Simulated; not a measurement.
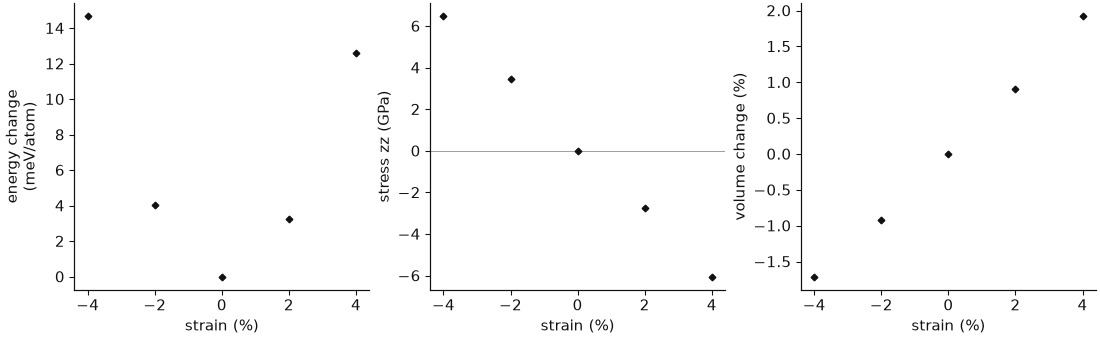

The plot gives the computed energy change, stress zz and volume change against strain for Hf₃Si₂, space group P4/mbm (No. 127).

Structure:
```yaml
crystal:
  lattice:
    - [6.97646, 0.00000, 0.00000]
    - [0.00000, 6.97646, 0.00000]
    - [0.00000, 0.00000, 3.60703]
  atoms:
    - { symbol: Hf, position: [0.67386, 0.82614, 0.50000] }
    - { symbol: Hf, position: [0.82614, 0.32614, 0.50000] }
    - { symbol: Hf, position: [0.32614, 0.17386, 0.50000] }
    - { symbol: Hf, position: [0.17386, 0.67386, 0.50000] }
    - { symbol: Hf, position: [0.50000, 0.50000, 0.00000] }
    - { symbol: Hf, position: [0.00000, 0.00000, 0.00000] }
    - { symbol: Si, position: [0.62381, 0.12381, 0.00000] }
    - { symbol: Si, position: [0.87619, 0.62381, 0.00000] }
    - { symbol: Si, position: [0.12381, 0.37619, 0.00000] }
    - { symbol: Si, position: [0.37619, 0.87619, 0.00000] }
```

Computed with an electronic-structure code: energy, stress and cell of a relaxed crystal along a series of strains, atoms and what the cell freedom names relaxed within the symmetry; stress is positive in compression; plane waves with PAW datasets, Γ-centred k mesh; energies extrapolated to zero smearing. Level: PBEsol, no spin polarisation.

| setting | value |
| --- | --- |
| wave cutoff | 420 eV |
| k mesh | 6×6×10 |
| occupations | Gaussian |
| smearing width | 0.1 eV |
| strain kind | uniaxial along c |
| cell freedom | lengths a and b free, angles held |

Question: Is the given structure stable along this path?

Answer: Yes: the energy rises on both sides of the starting structure, which is therefore a minimum along this path.

Question: Read off the course of the stress zz.

Answer: It falls from 6.47 GPa at strain −4 % to −6.05 GPa at 4 %, and changes sign near 0 %.

Question: Read off the course of the volume change.

Answer: It rises from −1.71 % at strain −4 % to 1.92 % at 4 %.

Question: Is there a gap?

Answer: No, the levels on the k mesh show a metal at every point.

Wall time of the runs with 10 atoms in the input: PBEsol single point, 17 s; PBEsol cell relaxation (4 runs), 81 s to 2.1 min each. They ran on 2 threads of Intel Xeon 6975P-C (Granite Rapids). Launch command: `dft run input.yaml --threads 2 --pin off --max-ram 5120MiB --backend cpu --events-out ev --progress --plain --runs-dir out`. The times give a sense of scale, and aren't a controlled comparison. The hosts were shared, and the program was a development build.
